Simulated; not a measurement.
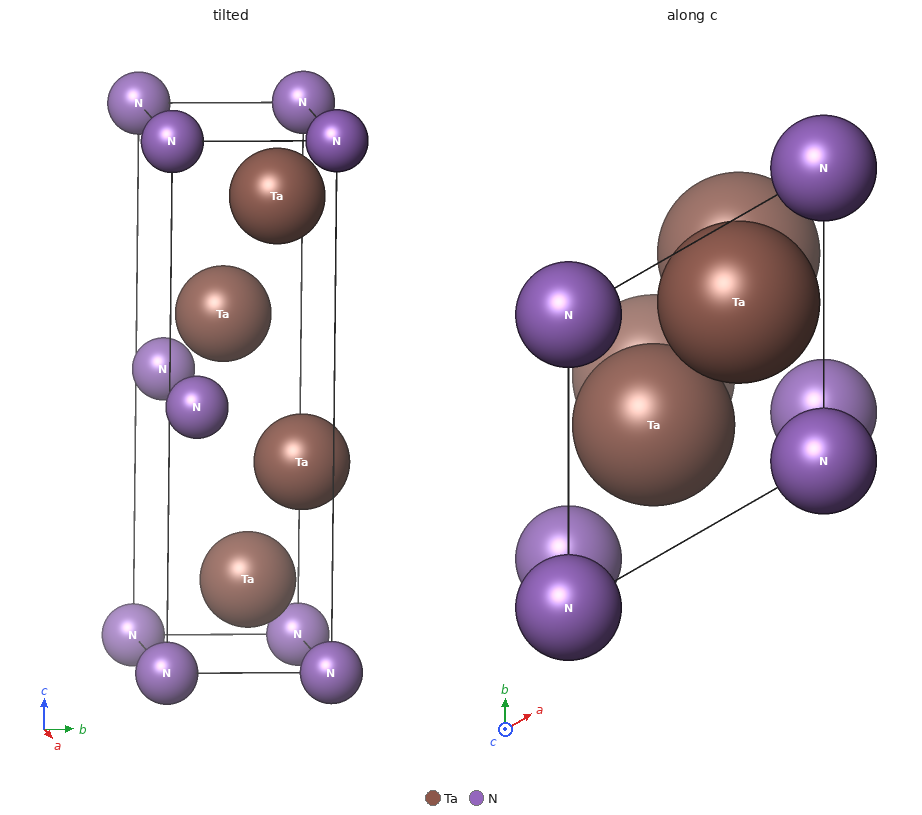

The image is a spheres-only drawing of a crystal, viewed slightly off an axis and along the c axis. The unit cell is drawn as a box.

Ta₂N, a = 3.10 Å, b = 3.10 Å, c = 9.82 Å, α = 83.96°, β = 86.98°, γ = 60.00°.

The calculation used an electronic-structure code, DFT PBE, scalar-relativistic, plane waves, PAW, with a plane-wave cutoff of 420 eV, a 17×17×5 grid in reciprocal space, Gaussian smearing of 0.15 eV, no spin polarisation.

Predict the gap.

No gap: in this calculation bands cross the Fermi level.

What pressure does the calculation give for this cell?

The computed pressure is 23.0 GPa (compressed: it would expand). The stress isn't hydrostatic: its largest component is 43.6 GPa in size.

The structure was taken from a structure listed in the Materials Project. The cell was then strained or its atoms displaced on purpose. An electronic-structure calculation with the program was run on it.

At this level of theory the run's own cell isn't at rest (compressed, at 23 GPa and forces up to 17.3 eV/Å), so its distances can differ from those at equilibrium, the more so the softer the solid.

The PBE single point behind this (6 atoms in its input) took 2.8 min (wall time) on 2 threads of Intel Xeon at 2.5 GHz (Skylake/Cascade Lake), with a peak memory of 1.6 GiB. Launch command: `dft run input.yaml --threads 2 --pin off --max-ram 5120MiB --backend cpu --events-out ev --progress --plain --runs-dir out`. The host was shared with other jobs. The program was a development build.
